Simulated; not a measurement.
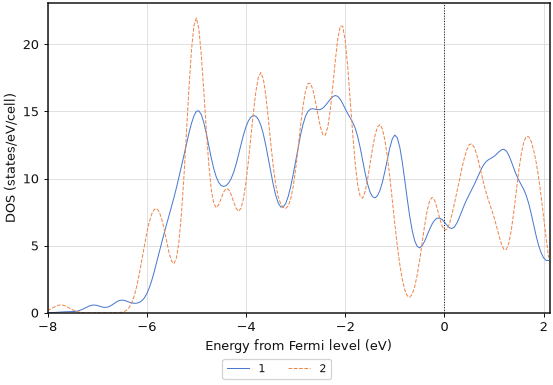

Densities of states of two runs on MoRh₃, space group P6_3/mmc, 8 atoms in the cell, each from its own Fermi level, built from the levels of each run's k mesh with Gaussians 0.4 eV wide, which blur the band edges.

Base run: DFT with PBE, PAW plane waves, no spin polarisation, 4×4×4 k mesh, 420 eV cutoff.

The second run changes kpoints.mp_grid.grid from [4, 4, 4] to [2, 2, 2].

Q: Which curve is the changed run?

A: Curve 2. Both runs have no gap on their mesh. The coarser mesh has fewer levels, so its curve breaks up into taller, sparser peaks. The free energy falls by 69 meV an atom. The changed setting is too loose to trust, so the base run is the one to use.

Time and hardware: of two timed runs behind this, the shorter took 4.6 s of wall time and the longer 4.8 s, on one thread of Intel Xeon Platinum 8259CL (Skylake/Cascade Lake). Shared hosts; development build.
